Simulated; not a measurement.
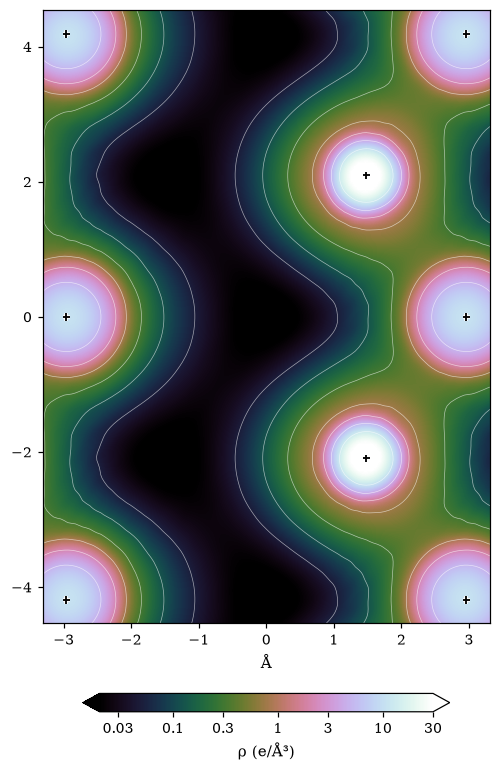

The valence charge density (pseudo) on a plane through atoms (crosses mark nuclei in the plane).

These are results of DFT PBEsol, scalar-relativistic, plane waves, PAW, not measurements.

Candidates:
A. ZrS, a = 5.17 Å, b = 5.17 Å, c = 5.17 Å, α = 90.00°, β = 90.00°, γ = 90.00°. Space group Fm-3m; PAW files of the earlier set (soft_1).
B. InAs, a = 5.92 Å, b = 5.92 Å, c = 5.92 Å, α = 90.00°, β = 90.00°, γ = 90.00°. Space group F-43m; computed pressure about 6 GPa in this cell; PAW files of the earlier set (soft_1).
C. LiNbO3, a = 5.19 Å, b = 5.19 Å, c = 5.60 Å, α = 62.35°, β = 62.35°, γ = 60.00°. Space group P1; not relaxed (largest force 1.8 eV/Å); computed pressure about 3 GPa in this cell; PAW files of the earlier set (soft_1).

### Which candidate gave the map?

Candidate B: InAs on the (110) plane of the conventional cell, which holds In and As. In–As (2.56 Å): the density is about 0.45 e/Å³ at the midpoint.

Wall times: PBEsol cell relaxation (2 atoms), 17 s on 2 threads; PBEsol single point (2 runs, 2 to 10 atoms), 21 to 42 s each on 1 to 4 threads. They ran on Arm Neoverse N1. This isn't a like-for-like benchmark. The hosts were shared, so the times are rough. The program was a development build.
